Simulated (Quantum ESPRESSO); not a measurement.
System: ZrPbO₃ (space group Amm2).

How it was computed, with Quantum ESPRESSO 7.5: plane-wave DFT, no spin polarisation; energies at scaled volumes of the given cell, shape and fractions fixed, counted from the fit's minimum, third-order Birch-Murnaghan fit. All runs: no spin polarisation.

```
       setting        value
        k mesh        7×7×7
   occupations  Fermi–Dirac
smearing width      0.05 eV
   wave cutoff     612.3 eV
density cutoff      4898 eV
```

Settings that differ: PBEsol: potentials GBRV-1.5-PBEsol; LDA: potentials GBRV-1.5-LDA.

What does the calculation give for the energy against volume, with one curve for each functional? The cases: PBEsol; LDA.

The fitted equilibrium volumes, smallest first, are LDA 13.908, PBEsol 14.230 Å³/atom. The fitted bulk moduli, smallest first, are PBEsol 168.6, LDA 180.1 GPa.

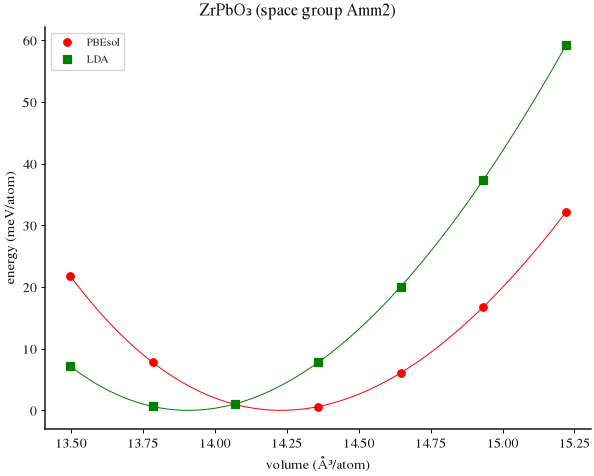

Note: spin-orbit coupling left out, heavy elements; the atomic fractions, and in a volume scan the shape, are frozen while scaling, which makes layered, chain and framework solids too stiff.

Time and hardware: 16 timed runs behind this (inputs of 5 atoms) needed 48 s to 8 min of wall time each (median 65 s), on 2 MPI ranks of Intel Xeon Platinum 8488C (Sapphire Rapids). The hosts were shared with other jobs, which can slow a run.
